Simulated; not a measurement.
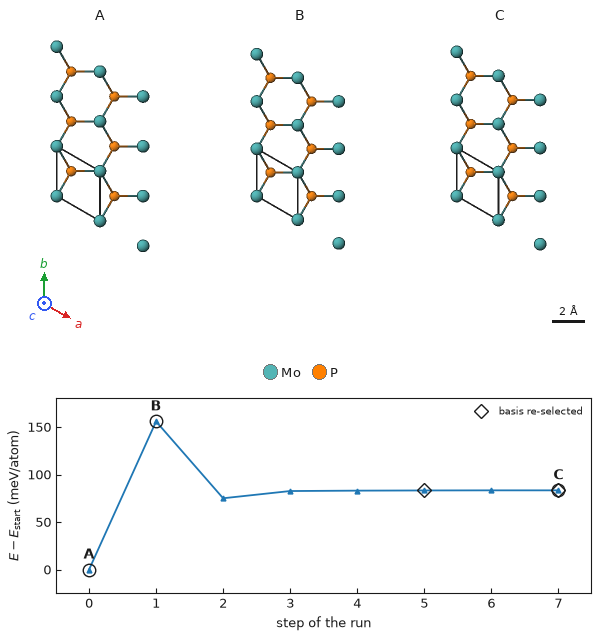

Frames of a relaxation of a crystal of MoP (set up in P-6m2), marked on the history of the run. Style: ball-and-stick. Shown: the cell of the calculation, repeated 2 × 3 × 1 with one cell outlined, along the c axis.

Case: relaxed at 25 GPa.

Method: DFT LDA, scalar-relativistic, plane waves, PAW.

The input:
```yaml
crystal:
  lattice:
    - [3.1939657118, 0.0, 0.0]
    - [-1.5969828559, 2.7660554452, 0.0]
    - [0.0, 0.0, 3.1548261635]
  atoms:
    - { symbol: Mo, position: [0.0, 0.0, 0.0] }
    - { symbol: P, position: [0.3333333333, 0.6666666667, 0.5] }
basis:
  ecutwfc: 420
kpoints:
  mp_grid: { grid: [18, 18, 14] }
hamiltonian:
  xc: lda
scf:
  occupations: { method: fermi_dirac, width: 0.15 }
output:
  forces: true
  stress: true
  eigenvalues: true
relax:
  adjacent_minimum: "off"
  f_tol: 0.001
  max_steps: 60
  cell: { stress_tol: 0.02, p_target: 25.0 }
```

Run as
```bash
dft run input.yaml --threads 1 --pin off --max-ram 3072MiB --backend cpu --events-out ev --progress --plain --runs-dir out
```

> Describe the path.

After 5 accepted moves (7 points after the start) the energy has risen by 83.4 meV per atom. With the target pressure of 25 GPa, the enthalpy E + pV changes by −96.6 meV per atom. All forces vanish by symmetry, so only the cell relaxes. Pressure: 0.00 GPa at the start and 25.00 GPa at the end. At 2 points the geometry stayed and the basis and grid were re-selected for the new cell (energy shift of 0.2 meV per atom at most each time). No atom moves by more than 0.005 Å relative to the cell. Cell: a = b 3.194 → 3.083 Å (−3.5 %), c 3.155 → 3.105 Å (−1.6 %). Volume −8.3 %. Near-neighbour distances that change, for instance: Mo1–P2 2.427 → 2.362 Å. The space group stays P-6m2 (No. 187). The run took 95 s on 1 thread of Arm Neoverse V1, on a shared host, peak memory 0.43 GiB. From step 0 to 1: volume −11.0 %, energy +156 meV per atom. From step 1 to 7: volume +3.0 %, energy −72.5 meV per atom.

| step | E − E(0), meV/atom | pressure, GPa | volume, Å³/atom | note |
| --- | --- | --- | --- | --- |
| 0 | 0.00 | 0.00 | 13.936 |  |
| 1 | 155.84 | 35.36 | 12.404 |  |
| 2 | 75.06 | 23.71 | 12.837 |  |
| 3 | 82.66 | 24.94 | 12.786 |  |
| 4 | 83.07 | 25.00 | 12.783 |  |
| 5 | 83.27 | 24.98 | 12.783 | same geometry, new basis |
| 6 | 83.38 | 25.00 | 12.783 |  |
| 7 | 83.38 | 25.00 | 12.783 | same geometry, new basis |
